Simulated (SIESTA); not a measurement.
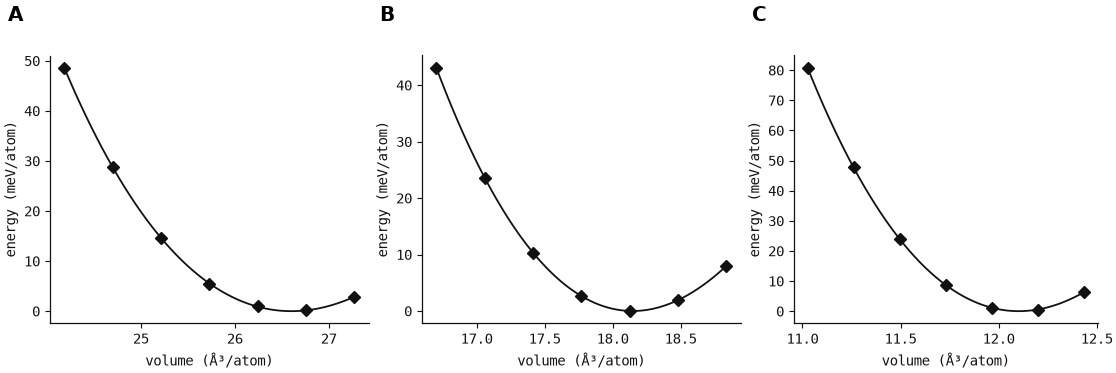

Each panel shows the energy against volume for one of these solids: InP, P6_3mc (No. 186); SnO, P4/nmm (No. 129); ZrO₂, P2_1/c (No. 14).

Method: DFT in numerical atomic orbitals with pseudopotentials, no spin polarisation; energies at scaled volumes of the given cell, shape and fractions fixed, counted from the fit's minimum, third-order Birch-Murnaghan fit (SIESTA 5.4.2). Level: PBE.

Q: Match the panels to the solids.

A: A is InP (energy from 0.17 meV/atom to 48.59 meV/atom, V0 26.6 Å³/atom, B0 57.6 GPa); B is SnO (energy from −0.03 meV/atom to 43.10 meV/atom, V0 18.15 Å³/atom, B0 104 GPa); C is ZrO₂ (energy from 0.55 meV/atom to 80.84 meV/atom, V0 12.1 Å³/atom, B0 231 GPa).

For InP, limits of the calculation: mulliken charges of long orbitals; the atomic fractions, and in a volume scan the shape, are frozen while scaling, which makes layered, chain and framework solids too stiff.

For SnO, limits of the calculation: basis without polarisation orbitals; the atomic fractions, and in a volume scan the shape, are frozen while scaling, which makes layered, chain and framework solids too stiff.

For ZrO₂, limits of the calculation: the atomic fractions, and in a volume scan the shape, are frozen while scaling, which makes layered, chain and framework solids too stiff.

Cost: 3 timed runs behind this (PBE equation of state; inputs of 4 to 12 atoms) took 3.1 to 16 min of wall time each, on one thread of various Arm Neoverse and Intel Xeon processors. The hosts were shared with other jobs, which can slow a run.
